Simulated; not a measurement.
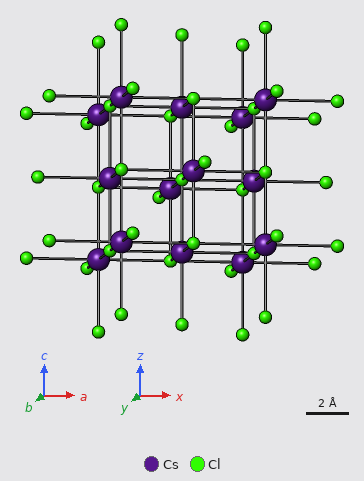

Energy scan for solid CsCl (Fm-3m), in which the ratio of the cell's length along z to its lengths across, counted as 1 for the reference, is changed at fixed volume (a tetragonal or Bain path), with the atoms kept at their fractional coordinates. x, y and z are the Cartesian axes of the input. The picture shows the reference cell. A ball-and-stick model of the conventional cell (4 times the calculation's cell), seen along the b axis, with a slight tilt. Lengths and directions refer to the drawn axes.

All numbers below come from DFT r2SCAN, scalar-relativistic, plane waves, PAW. (plane-wave cutoff 500 eV; k-point mesh 6 × 6 × 6; occupations gaussian; smearing width 0.05 eV; no spin polarisation). Energies (free energies at the smearing named) are counted from the relaxed crystal.

Input file:
```yaml
crystal:
  lattice:
    - [0.0, 3.5069378878, 3.5069378878]
    - [3.5069378878, 0.0, 3.5069378878]
    - [3.5069378878, 3.5069378878, 0.0]
  atoms:
    - { symbol: Cs, position: [0.0, 0.0, 0.0] }
    - { symbol: Cl, position: [0.5, 0.5, 0.5] }
basis:
  ecutwfc: 500
kpoints:
  mp_grid: { grid: [6, 6, 6] }
hamiltonian:
  xc: r2scan
scf:
  occupations: { method: gaussian, width: 0.05 }
output:
  forces: true
  stress: true
  eigenvalues: true
```

Predict the energy profile (the relative ratio: 0.650, 0.707, 0.780, 0.850, 0.920, 0.960, 1.000, 1.050, 1.100, 1.200, 1.300, 1.414, 1.500).

Answer.
```
axial ratio over its reference value  ΔE (meV/atom)
                               0.650           1110
                               0.707            597
                               0.780            248
                               0.850             89
                               0.920             20
                               0.960              5
                               1.000              0
                               1.050              6
                               1.100             21
                               1.200             71
                               1.300            144
                               1.414            253
                               1.500            353
```

Of the computed points the lowest is at the relative ratio 1.00, 0 meV/atom. At the ends of the scan the energy is 1110 meV/atom (0.65) and 353 meV/atom (1.50). The distortion takes the space group from Fm-3m to I4/mmm. At the relative ratio 1.50 the cell of the drawing goes a 7.014 → 6.127 Å, b 7.014 → 6.127 Å, c 7.014 → 9.191 Å.

Cost: 13 of the runs behind this (r2SCAN single point; inputs of 2 atoms) took 4 to 7.7 s of wall time each (median 6.9 s), on one thread (processor not recorded). The program was a development build.
